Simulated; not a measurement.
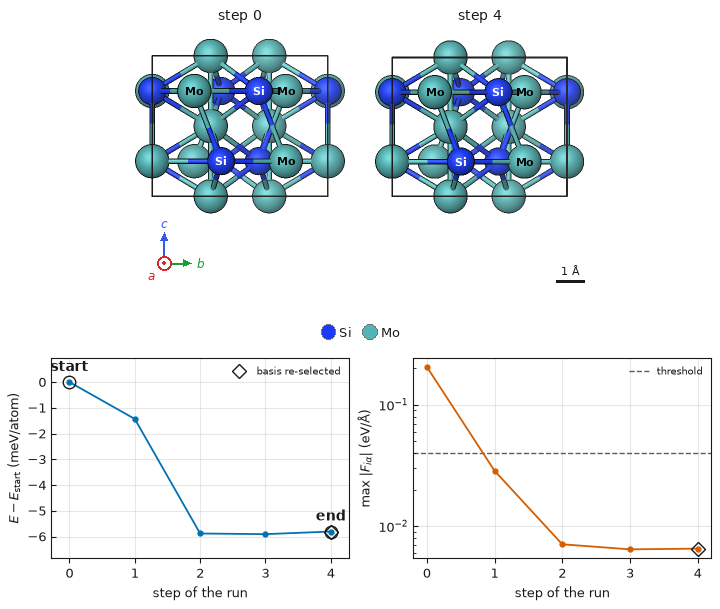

First and last geometry of a relaxation of a crystal of Si3Mo5 (built on the database_193 type) (coarse preliminary run), with the history of the run. The picture is a ball-and-stick view of the cell of the calculation, seen along the a axis.

Case: structure listed in a database for this formula (P6_3/mcm, No. 193).

The calculation used DFT r2SCAN, scalar-relativistic, plane waves, PAW. Set-up: plane-wave cutoff 500 eV; k-point mesh 3 × 3 × 4; occupations gaussian; smearing width 0.1 eV; no spin polarisation; cell and atoms relaxed; force threshold 0.04 eV/Å; at most 70 steps.

### What do the curves and the structures tell?

It converged. The largest moves relative to the cell, 0.024 Å, are those of Mo atoms. Largest moves by element: Mo 0.024 Å, Si 0.003 Å. The volume changes by −2.0 %, with a = b 7.320 → 7.288 Å (−0.4 %), c 5.068 → 5.012 Å (−1.1 %). Some distances before and after: Mo–Si 2.771 → 2.732 Å, Mo–Si 2.689 → 2.657 Å, Mo–Mo 2.534 → 2.506 Å, Mo–Mo 3.040 → 3.068 Å. The space group stays P6_3/mcm (No. 193). After 3 accepted moves (4 points after the start) the energy has fallen by 5.8 meV per atom. Largest force component: 0.21 eV/Å at the start, 0.0065 eV/Å at the end. Pressure: −4.88 GPa at the start and 0.01 GPa at the end. At 1 point the geometry stayed and the basis and grid were re-selected for the new cell (energy shift of 0.1 meV per atom at most each time). The run took 96 s on 1 thread of Intel(R) Xeon(R) Platinum 8488C (Sapphire Rapids), with other jobs on the host, peak memory 1.1 GiB.

| step | E − E(0), meV/atom | largest force component, eV/Å | pressure, GPa | volume, Å³/atom | note |
| --- | --- | --- | --- | --- | --- |
| 0 | 0.00 | 0.2054 | -4.88 | 14.697 |  |
| 1 | -1.43 | 0.0286 | 5.16 | 14.127 |  |
| 2 | -5.88 | 0.0071 | -0.16 | 14.418 |  |
| 3 | -5.91 | 0.0064 | 0.01 | 14.408 |  |
| 4 | -5.81 | 0.0065 | 0.01 | 14.408 | same geometry, new basis |
